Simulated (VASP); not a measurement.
# Electronic-structure run, with input and output: MoS₂ (part 1 of 2)

- system: MoS₂ (P6₃/mmc, 6 atoms in the cell)
- method: Kohn-Sham DFT of a periodic cell, PBE, VASP PAW PBE potentials, recommended, no spin polarisation (VASP 6.6.1)

The structure derives from an entry of the Crystallography Open Database.

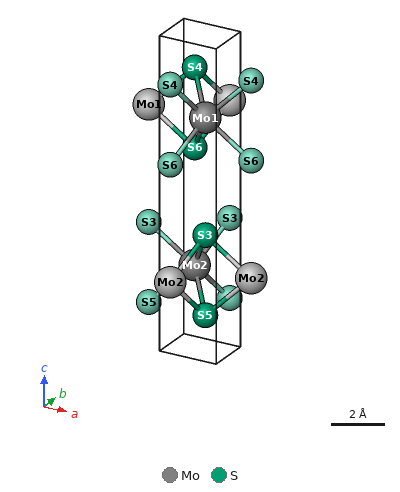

Fig. 1: The structure (ball-and-stick view of the cell of the calculation, seen slightly off an axis; neighbours outside the cell are drawn fainter; atoms are numbered from 1 in the order of the input). Near neighbours in the crystal (not all of them lie inside the picture): Mo has 6 S at 2.41 Å; S has 3 Mo at 2.41 Å.

**Results in brief**

```json
{"quantity": "outcome", "value": "converged"}
{"quantity": "space group (tolerance 0.01 Å)", "value": "P6₃/mmc (194)"}
{"quantity": "electrons treated", "value": "52"}
{"quantity": "free energy", "value": "−43.6142 eV"}
{"quantity": "Fermi energy of the self-consistent step", "value": "7.904 eV"}
{"quantity": "gap on the k-point mesh", "value": "0.94 eV"}
{"quantity": "gap on the band path", "value": "0.89 eV"}
{"quantity": "pressure", "value": "1.85 GPa"}
{"quantity": "largest force (length of the vector)", "value": "0.078 eV/Å"}
{"quantity": "hardware", "value": "1 thread of Intel Xeon (Granite Rapids), 64 GiB of memory available, shared host"}
```

**INCAR**
```
SYSTEM = MoS2
PREC = Accurate
ENCUT = 520
EDIFF = 1E-6
ISMEAR = -1
SIGMA = 0.05
LREAL = .False.
LASPH = .True.
NELM = 80
ALGO = Normal
ISIF = 2
LWAVE = .False.
LCHARG = .False.
LMAXMIX = 4
GGA = PE
NBANDS = 35
```

**KPOINTS**
```
Automatic mesh
0
Gamma
  10 10 3
  0 0 0
```

**KPOINTS_OPT**
```
path GMKGALHA,LM,KH
10
line-mode
reciprocal
 0.0000000000  0.0000000000  0.0000000000  G
 0.5000000000  0.0000000000  0.0000000000  M

 0.5000000000  0.0000000000  0.0000000000  M
 0.3333333333  0.3333333333  0.0000000000  K

 0.3333333333  0.3333333333  0.0000000000  K
 0.0000000000  0.0000000000  0.0000000000  G

 0.0000000000  0.0000000000  0.0000000000  G
 0.0000000000  0.0000000000  0.5000000000  A

 0.0000000000  0.0000000000  0.5000000000  A
 0.5000000000  0.0000000000  0.5000000000  L

 0.5000000000  0.0000000000  0.5000000000  L
 0.3333333333  0.3333333333  0.5000000000  H

 0.3333333333  0.3333333333  0.5000000000  H
 0.0000000000  0.0000000000  0.5000000000  A

 0.5000000000  0.0000000000  0.5000000000  L
 0.5000000000  0.0000000000  0.0000000000  M

 0.3333333333  0.3333333333  0.0000000000  K
 0.3333333333  0.3333333333  0.5000000000  H
```

**POSCAR**
```
MoS2
1.0
    3.1690000000      0.0000000000      0.0000000000
   -1.5845000000      2.7444345046      0.0000000000
    0.0000000000      0.0000000000     12.3240000000
Mo S
2 4
Direct
    0.6666666667      0.3333333333      0.7500000000
    0.3333333333      0.6666666667      0.2500000000
    0.6666666667      0.3333333333      0.3770000000
    0.3333333333      0.6666666667      0.8770000000
    0.6666666667      0.3333333333      0.1230000000
    0.3333333333      0.6666666667      0.6230000000
```

Run as:
```bash
cat potpaw_PBE.64/Mo_sv/POTCAR potpaw_PBE.64/S/POTCAR > POTCAR
mpirun -np 1 vasp_std > vasp.out
```

**OSZICAR**
```
N       E                     dE             d eps       ncg     rms          rms(c)
DAV:   1     0.440978056831E+03    0.44098E+03   -0.29156E+04  2144   0.141E+03
DAV:   2    -0.238443675430E+02   -0.46482E+03   -0.44907E+03  2344   0.366E+02
DAV:   3    -0.461007301150E+02   -0.22256E+02   -0.21800E+02  2370   0.738E+01
DAV:   4    -0.465607759571E+02   -0.46005E+00   -0.45863E+00  2303   0.108E+01
DAV:   5    -0.465699002390E+02   -0.91243E-02   -0.91223E-02  2309   0.150E+00    0.342E+01
DAV:   6    -0.444162519443E+02    0.21536E+01   -0.12586E+01  2142   0.226E+01    0.127E+01
DAV:   7    -0.439924350099E+02    0.42382E+00   -0.59056E+00  2100   0.149E+01    0.826E+00
DAV:   8    -0.436121313030E+02    0.38030E+00   -0.87887E-01  2134   0.632E+00    0.295E+00
DAV:   9    -0.436226237573E+02   -0.10492E-01   -0.10521E-01  2276   0.162E+00    0.131E+00
DAV:  10    -0.436142145079E+02    0.84092E-02   -0.33992E-02  2182   0.124E+00    0.407E-01
DAV:  11    -0.436143419570E+02   -0.12745E-03   -0.19513E-03  2186   0.237E-01    0.227E-01
DAV:  12    -0.436141699019E+02    0.17206E-03   -0.44812E-04  2216   0.123E-01    0.108E-01
DAV:  13    -0.436141684988E+02    0.14031E-05   -0.17013E-04  2280   0.663E-02    0.835E-03
DAV:  14    -0.436141720747E+02   -0.35759E-05   -0.11532E-05  1978   0.163E-02    0.167E-02
DAV:  15    -0.436141727117E+02   -0.63699E-06   -0.73909E-07  1482   0.438E-03
   1 F= -.43614173E+02 E0= -.43614172E+02  d E =-.208623E-05
       N       E                     dE             ncg
DAV:   1    -0.195776388931E+03   -0.41286E+05     2184
DAV:   2    -0.130897681078E+05   -0.12894E+05     2350
DAV:   3    -0.136895964323E+05   -0.59983E+03     2297
DAV:   4    -0.137021549602E+05   -0.12559E+02     2295
DAV:   5    -0.137023978448E+05   -0.24288E+00     2298
DAV:   6    -0.137024045247E+05   -0.66799E-02     2346
DAV:   7    -0.137024047794E+05   -0.25465E-03     2312
DAV:   8    -0.137024047904E+05   -0.11017E-04     1992
DAV:   9    -0.137024047909E+05   -0.51516E-06     1339
       N       E                     dE             ncg
DAV:   1     0.419823295680E+03   -0.21826E+05     2176
DAV:   2    -0.128728238413E+05   -0.13293E+05     2417
DAV:   3    -0.135060733455E+05   -0.63325E+03     2357
DAV:   4    -0.135209850221E+05   -0.14912E+02     2289
DAV:   5    -0.135212889578E+05   -0.30394E+00     2339
DAV:   6    -0.135212986430E+05   -0.96851E-02     2369
DAV:   7    -0.135212989716E+05   -0.32860E-03     2358
DAV:   8    -0.135212989863E+05   -0.14710E-04     2012
DAV:   9    -0.135212989869E+05   -0.64902E-06     1320
       N       E                     dE             ncg
DAV:   1    -0.451209898963E+03   -0.48868E+05     2176
DAV:   2    -0.131434739503E+05   -0.12692E+05     2314
DAV:   3    -0.137384059416E+05   -0.59493E+03     2351
DAV:   4    -0.137499279456E+05   -0.11522E+02     2313
DAV:   5    -0.137501474750E+05   -0.21953E+00     2305
DAV:   6    -0.137501548581E+05   -0.73831E-02     2399
DAV:   7    -0.137501551284E+05   -0.27035E-03     2330
DAV:   8    -0.137501551389E+05   -0.10502E-04     1948
DAV:   9    -0.137501551393E+05   -0.38119E-06     1318
       N       E                     dE             ncg
DAV:   1     0.356419995524E+05   -0.13461E+05      468
DAV:   2     0.330165338998E+05   -0.26255E+04      489
DAV:   3     0.329006324683E+05   -0.11590E+03      512
DAV:   4     0.328986948196E+05   -0.19376E+01      504
DAV:   5     0.328986604320E+05   -0.34388E-01      477
DAV:   6     0.328986594154E+05   -0.10166E-02      512
DAV:   7     0.328986593801E+05   -0.35300E-04      485
DAV:   8     0.328986593788E+05   -0.13056E-05      408
DAV:   9     0.328986593787E+05   -0.76652E-07      269
```

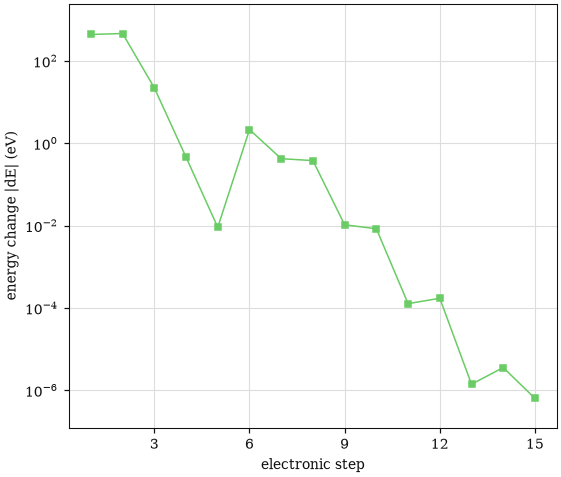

Fig. 2: Convergence of the self-consistent field: energy change |dE| against the electronic step. It takes 15 electronic steps. The density is held fixed in the first few steps, and dE rises again when its update begins.

**Parts of OUTCAR**
```
SYSTEM = MoS2
   PREC = Accurate
   ENCUT = 520
   EDIFF = 1E-6
   ISMEAR = -1
   LREAL = .False.
   LASPH = .True.
   NELM = 80
   ISIF = 2
   GGA = PE

 ion  position               nearest neighbor table
   1  0.667  0.333  0.750-   4 2.41   6 2.41   4 2.41   6 2.41   4 2.41   6 2.41
   2  0.333  0.667  0.250-   3 2.41   5 2.41   3 2.41   5 2.41   3 2.41   5 2.41
   3  0.667  0.333  0.377-   2 2.41   2 2.41   2 2.41
   4  0.333  0.667  0.877-   1 2.41   1 2.41   1 2.41
   5  0.667  0.333  0.123-   2 2.41   2 2.41   2 2.41
   6  0.333  0.667  0.623-   1 2.41   1 2.41   1 2.41

  LATTYP: Found a hexagonal cell.
 ALAT       =     3.1690000000
 C/A-ratio  =     3.8889239508

  Lattice vectors:

 A1 = (   3.1690000000,   0.0000000000,   0.0000000000)
 A2 = (  -1.5845000000,   2.7444345046,   0.0000000000)
 A3 = (   0.0000000000,   0.0000000000,  12.3240000000)

Analysis of symmetry for initial positions (statically):
=====================================================================
 Subroutine PRICEL returns:
 Original cell was already a primitive cell.

 Routine SETGRP: Setting up the symmetry group for a
 hexagonal supercell.

 Subroutine GETGRP returns: Found 24 space group operations
 (whereof 12 operations were pure point group operations)
 out of a pool of 24 trial point group operations.

The static configuration has the point symmetry D_3d.
 The point group associated with its full space group is D_6h.

Analysis of symmetry for dynamics (positions and initial velocities):
=====================================================================
 Subroutine PRICEL returns:
 Original cell was already a primitive cell.

 Routine SETGRP: Setting up the symmetry group for a
 hexagonal supercell.

 Subroutine GETGRP returns: Found 24 space group operations
 (whereof 12 operations were pure point group operations)
 out of a pool of 24 trial point group operations.

The dynamic configuration has the point symmetry D_3d.
 The point group associated with its full space group is D_6h.

 Subroutine INISYM returns: Found 24 space group operations
 (whereof 12 operations are pure point group operations),
 and found     1 'primitive' translations

----------------------------------------------------------------------------------------

                                     Primitive cell

  volume of cell :     107.1832

  direct lattice vectors                    reciprocal lattice vectors
     3.169000000  0.000000000  0.000000000     0.315556958  0.182186895  0.000000000
    -1.584500000  2.744434505  0.000000000     0.000000000  0.364373789  0.000000000
     0.000000000  0.000000000 12.324000000     0.000000000  0.000000000  0.081142486

  length of vectors
     3.169000000  3.169000000 12.324000000     0.364373789  0.364373789  0.081142486

  position of ions in fractional coordinates (direct lattice)
     0.666666667  0.333333333  0.750000000
     0.333333333  0.666666667  0.250000000
     0.666666667  0.333333333  0.377000000
     0.333333333  0.666666667  0.877000000
     0.666666667  0.333333333  0.123000000
     0.333333333  0.666666667  0.623000000

  ion indices of the primitive-cell ions
   primitive index   ion index
                 1           1
                 2           2
                 3           3
                 4           4
                 5           5
                 6           6

----------------------------------------------------------------------------------------

 KPOINTS: Automatic mesh

Automatic generation of k-mesh.
 Grid dimensions read from file:
 generate k-points for:   10   10    3

 Generating k-lattice:

  Cartesian coordinates                     Fractional coordinates (reciprocal lattice)
     0.031555696  0.018218689  0.000000000     0.100000000 -0.000000000  0.000000000
     0.000000000  0.036437379  0.000000000     0.000000000  0.100000000  0.000000000
     0.000000000  0.000000000  0.027047495     0.000000000  0.000000000  0.333333333

  Length of vectors
     0.036437379  0.036437379  0.027047495

  Shift w.r.t. Gamma in fractional coordinates (k-lattice)
     0.000000000  0.000000000  0.000000000

 Subroutine IBZKPT returns following result:
 ===========================================

 Found     28 irreducible k-points:

 Following reciprocal coordinates:
            Coordinates               Weight
  0.000000  0.000000  0.000000      1.000000
  0.100000 -0.000000  0.000000      6.000000
  0.200000 -0.000000  0.000000      6.000000
  0.300000  0.000000  0.000000      6.000000
  0.400000 -0.000000  0.000000      6.000000
  0.500000  0.000000  0.000000      3.000000
  0.100000  0.100000  0.000000      6.000000
  0.200000  0.100000  0.000000     12.000000
  0.300000  0.100000  0.000000     12.000000
  0.400000  0.100000  0.000000     12.000000
  0.200000  0.200000  0.000000      6.000000
  0.300000  0.200000  0.000000     12.000000
  0.400000  0.200000  0.000000      6.000000
  0.300000  0.300000  0.000000      6.000000
  0.000000  0.000000  0.333333      2.000000
  0.100000 -0.000000  0.333333     12.000000
  0.200000 -0.000000  0.333333     12.000000
  0.300000  0.000000  0.333333     12.000000
  0.400000 -0.000000  0.333333     12.000000
  0.500000  0.000000  0.333333      6.000000
  0.100000  0.100000  0.333333     12.000000
  0.200000  0.100000  0.333333     24.000000
  0.300000  0.100000  0.333333     24.000000
  0.400000  0.100000  0.333333     24.000000
 [... further k-points ...]
```
